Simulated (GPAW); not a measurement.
# Cr (Cmcm) in GPAW: equation of state

Aim: energy against volume of Cr in PBEsol, for its equilibrium volume and stiffness.

All numbers are computed with GPAW 26.7.0; they aren't measurements. Logs are shortened: lines on timing, memory, paths and dates and some standing lists are left out, and cuts for length are marked. The log counts tension as positive stress, the text compression.

## Step 1: The structure

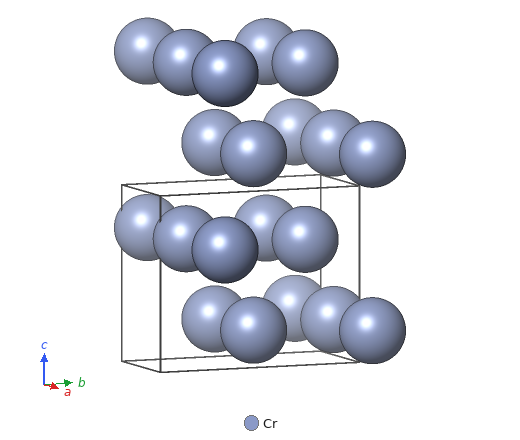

The structure, seen slightly off an axis (chromium light blue).

This isn't the form of Cr at room conditions, which is bcc.

## Step 2: Equation of state, PBEsol, collinear spin, ferromagnetic start

File run.py:

```python
from ase import Atoms
from ase.eos import EquationOfState
from ase.io import Trajectory
from ase.units import GPa
from ase.parallel import parprint
from gpaw import GPAW, PW, setup_paths

setup_paths.insert(0, '.')

atoms = Atoms(['Cr', 'Cr'],
              cell=[[1.147050505, -2.46702512, 0.0],
                    [1.147050505, 2.46702512, 0.0],
                    [0.0, 0.0, 4.06431074]],
              scaled_positions=[[0.87053258, 0.12946742, 0.75],
                                [0.12946742, 0.87053258, 0.25]],
              pbc=True)
atoms.set_initial_magnetic_moments([3.0, 3.0])

traj = Trajectory('eos.traj', 'w')
volumes, energies = [], []
for x in [0.94, 0.96, 0.98, 1.0, 1.02, 1.04, 1.06]:
    a = atoms.copy()
    a.set_cell(atoms.cell * x**(1 / 3), scale_atoms=True)
    calc = GPAW(mode=PW(600),
                xc='PBEsol',
                kpts={'size': (13, 13, 7), 'gamma': True},
                occupations={'name': 'fermi-dirac', 'width': 0.05},
                nbands=17,
                convergence={'density': 1e-05, 'energy': 1e-05},
                maxiter=150,
                txt=f'eos-{x:.2f}.txt')
    a.calc = calc
    energies.append(a.get_potential_energy(force_consistent=True))
    volumes.append(a.get_volume())
    p = -a.get_stress()[:3].mean() / GPa
    calc.write(f'eos-{x:.2f}.gpw')
    traj.write(a)
    parprint(f'{x:.2f} {volumes[-1]:10.4f} A^3 {energies[-1]:14.6f} eV {p:9.3f} GPa', flush=True)

v0, e0, B = EquationOfState(volumes, energies, eos='birchmurnaghan').fit()
parprint(f'V0 = {v0:.4f} A^3, E0 = {e0:.6f} eV, B0 = {B / GPa:.2f} GPa')
```

Potentials or basis: PAW data sets generated in the run's folder for this functional, pw.

Launch:

```sh
> gpaw-setup -f PBEsol Cr
> OMP_NUM_THREADS=1 mpirun -n 4 gpaw python run.py
```

The program printed:

```text
__  _  _
 | _ |_)|_||  |
 |__||  | ||/\| - 26.7.0

Input parameters:
  mode=PW(ecut=600.0),
  convergence={'density': 1e-05, 'energy': 1e-05},
  kpts=MonkhorstPack(size=(13, 13, 7), gamma=True),
  maxiter=150,
  nbands=17,
  occupations=Occupations(name='fermi-dirac', width=0.05),
  xc=XC(name='PBEsol')

Diagonalizing LCAO Hamiltonian
Converting LCAO to pw mode

       Cr Cr

Atoms  # Å, Bohr magnetons
|   | symbol |        x |         y |        z |    initial magnetic moments |
|---|--------|----------|-----------|----------|-----------------------------|
| 0 |     Cr | 1.131548 | -1.803518 | 3.007036 | ( 0.0000,  0.0000,  3.0000) |
| 1 |     Cr | 1.131548 |  1.803518 | 1.002345 | ( 0.0000,  0.0000,  3.0000) |

Unit cell  # Å
| periodic |        x |         y |        z |  lengths |     angles |
|----------|----------|-----------|----------|----------|------------|
|      yes | 1.131548 | -2.433683 | 0.000000 | 2.683880 |  90.000000 |
|      yes | 1.131548 |  2.433683 | 0.000000 | 2.683880 |  90.000000 |
|      yes | 0.000000 |  0.000000 | 4.009381 | 4.009381 | 130.127582 |

Number of symmetries: 4
Symmetry operations  # r_c * U_cc + t_c -> r_c
|   | kind |            matrix            |
|---|------|------------------------------|
| 0 |  E   |  1, 0, 0,  0, 1, 0,  0, 0, 1 |
| 1 |  C2  |  0, 1, 0,  1, 0, 0,  0, 0,-1 |
| 2 |  σ   |  0,-1, 0, -1, 0, 0,  0, 0, 1 |
| 3 |  i   | -1, 0, 0,  0,-1, 0,  0, 0,-1 |

BZ-sampling:
  Number of BZ points: 1183
  Number of IBZ points: 322

  Monkhorst-Pack size: [13, 13, 7]
  Monkhorst-Pack shift: [0, 0, 0]

K-points  # in reciprocal-cell coordinates
|     |                                coordinates |     weight |
|-----|--------------------------------------------|------------|
|   0 | (  0.00000000,   0.00000000,   0.00000000) | 0.00084531 |
|   1 | (  0.00000000,   0.00000000,   0.14285714) | 0.00169062 |
|   2 | (  0.00000000,   0.00000000,   0.28571429) | 0.00169062 |
|   3 | (  0.00000000,   0.00000000,   0.42857143) | 0.00169062 |
|   4 | (  0.07692308,  -0.07692308,  -0.42857143) | 0.00169062 |
|   5 | (  0.07692308,  -0.07692308,  -0.28571429) | 0.00169062 |
|   6 | (  0.07692308,  -0.07692308,  -0.14285714) | 0.00169062 |
|   7 | (  0.07692308,  -0.07692308,   0.00000000) | 0.00169062 |
|   8 | (  0.07692308,  -0.07692308,   0.14285714) | 0.00169062 |
|   9 | (  0.07692308,  -0.07692308,   0.28571429) | 0.00169062 |
| ... |                                            |            |
| 321 | (  0.46153846,   0.46153846,   0.42857143) | 0.00338123 |

Plane wave coefficients: 758
Cutoff: 600.0 eV

Spin-components: 2 (collinear spins)
Bands:           17
Projectors:      12
Spin-degeneracy: 1
Datatype:        complex128

Parallelization:
  kpt:    4
  domain: 1
  band:   1

Density:
  Valence electrons: 12.0
  Components: 2
  Grid points: [16 16 24]
  Charge: 0.0  # |e|

Potential:
  Grid points: [16 16 24]

species:
  Cr:
    name:    Chromium
    Z:       24.0
    valence: 6
    core:    18
    charge:  0.0  # [|e|]
    compensation charges:
      type: gauss
      rc: 0.35  # [Å]
      lmax: 2
    cutoffs:
      filter: 2.14  # [Å]
      core: 3.04  # [Å]
    projectors
    | kind |    occ | energy [eV] | rcut [Å] |
    |------|--------|-------------|----------|
    |   4s |  1.000 |      -4.015 |    1.164 |
    |   4p |  0.000 |      -0.955 |    1.217 |
    |   3d |  5.000 |      -2.928 |    1.111 |
    |    s |        |      23.196 |    1.164 |
    |    p |        |      26.257 |    1.217 |
    |    d |        |      24.283 |    1.111 |

    Using partial waves for Cr as LCAO basis

Reference energy: -57106.248222  # eV

eigensolver:
  PPCG
  Converge bands: occupied
  niter=2

density mixing:
  MSR1-Mixer
  Pratt-step length: 0.05
  Maximum mixing coefficient: 0.75
  Old densities: 10
  SVD Regularization: 0.005
  Good broyden scale: 1.0
  Trust region scale: 1.0
  Backstep threshold: 4.0
  History deletion threshold: 6.0
  Fourier metric: weight=20.0, sigma=0.015

occupation numbers:
  Fermi-Dirac:
    width: 0.0500  # eV

poisson solver:
  ecut: 4800.0  # eV

xc functional:
  name: PBEsol with 2 nearest neighbor stencil

convergence criteria:
- Maximum integral of absolute [dens]ity change: 1e-05 electrons / valence electron
- Maximum [total energy] change in last 3 cyles: 1e-05 eV / valence electron
- Maximum integral of absolute [eigenst]ate change: 4e-08 eV^2 / valence electron
maximum number of iterations: 150

SCF iterations
|iter     | |      energy | eigst |  dens |  magmom |
|---------|-|-------------|-------|-------|---------|
|iter:   1| |  -17.826179 | +0.06 |       |  +5.9958|
|iter:   2| |  -17.909741 | -1.81 | -0.45 |  +5.8268|
|iter:   3| |  -19.218946 | -1.24 | -0.47 |  +2.6638|
|iter:   4| |  -19.479334 | -1.57 | -0.84 |  +0.0803|
|iter:   5| |  -19.499432 | -2.16 | -1.34 |  +0.2086|
|iter:   6| |  -19.504102 | -2.89 | -1.62 |  +0.0206|
|iter:   7| |  -19.507529 | -3.13 | -1.92 |  -0.0197|
|iter:   8| |  -19.507745 | -4.20 | -2.52 |  -0.0050|
|iter:   9| |  -19.507762 | -5.14 | -3.14 |  +0.0003|
|iter:  10| |  -19.507764c| -5.91 | -3.77 |  +0.0009|
|iter:  11| |  -19.507764c| -6.65 | -4.36 |  +0.0004|
|iter:  12| |  -19.507764c| -7.33 | -4.71 |  -0.0000|
|iter:  13| |  -19.507764c| -7.78c| -5.27c|  +0.0000|

Converged in 13 steps
Energy contributions relative to reference atoms: (reference = -57106.248222)

Energy contributions:
  Kinetic:         -18.991471
  Coulomb:           9.501960
  Zero:              0.453324
  External:          0.000000
  Xc:              -10.460069
  Entropy:          -0.023017
  Spinorbit:         0.000000
  ----------------------------
  Free energy:     -19.519273
  Extrapolated:    -19.507764

dipole moment: (0.000025, 0.000000, 0.000044)  # |e|*Ang

Total magnetic moment: (0.000000, 0.000000, 0.000001)

Local magnetic moments
|        x |        y |        z |
|----------|----------|----------|
| 0.000000 | 0.000000 | 0.000001 |  # Cr   0
| 0.000000 | 0.000000 | 0.000001 |  # Cr   1

Fermi level: 11.778
Eigenvalues  # (at kpt = [0.000, 0.000, 0.000])
| band index |      eig [eV] | occ [0-1] |      eig [eV] | occ [0-1] |
|------------|---------------|-----------|---------------|-----------|
|          0 |         3.865 |     1.000 |         3.865 |     1.000 |
|          1 |         7.301 |     1.000 |         7.301 |     1.000 |
|          2 |         9.538 |     1.000 |         9.538 |     1.000 |
|          3 |         9.774 |     1.000 |         9.774 |     1.000 |
|          4 |        10.875 |     1.000 |        10.875 |     1.000 |
|          5 |        11.935 |     0.041 |        11.935 |     0.041 |
|          6 |        12.805 |     0.000 |        12.805 |     0.000 |
|          7 |        12.843 |     0.000 |        12.843 |     0.000 |
|          8 |        12.936 |     0.000 |        12.936 |     0.000 |
|          9 |        13.517 |     0.000 |        13.517 |     0.000 |
|         10 |        13.678 |     0.000 |        13.678 |     0.000 |
|         11 |        14.510 |     0.000 |        14.510 |     0.000 |
|         12 |        22.076 |     0.000 |        22.076 |     0.000 |
|        ... |               |           |               |           |
|         16 |        23.848 |     0.000 |        23.848 |     0.000 |

No gap
No difference between direct/indirect transitions

Stress tensor  # eV/Ang^3
|         x |         y |         z |
|-----------|-----------|-----------|
| -0.040907 |  0.000000 |  0.000000 |
|  0.000000 | -0.034003 | -0.000000 |
|  0.000000 | -0.000000 | -0.077400 |

# Writing to eos-0.96.gpw (mode='')
```

Wall time 6.3 min (4 MPI ranks of Arm Neoverse V1, shared host); peak memory 0.33 GiB.

Results:

```
Equilibrium volume                        : 11.40 Å³/atom
Bulk modulus at fixed shape and positions : 258 GPa
Pressure derivative of the bulk modulus   : 4.2
```

Energy against volume, from the lowest point:
```
volume (Å³/atom)  energy (meV/atom)
          10.811              25.77
          11.041               8.65
          11.271               0.37
          11.501               0.00
          11.731               6.80
          11.961              20.01
          12.191              38.99
```

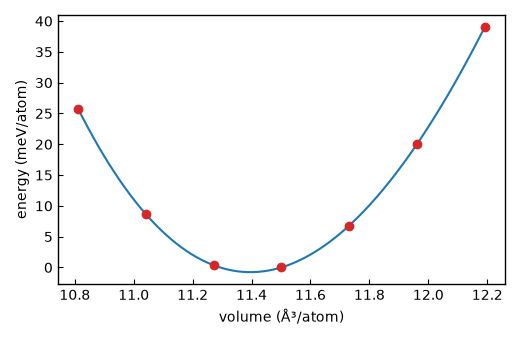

E(V) and its fit.

Caveat: the cell was scaled at fixed shape and fractional positions, which overstates the stiffness of a crystal with free parameters, most of all of layers and chains.
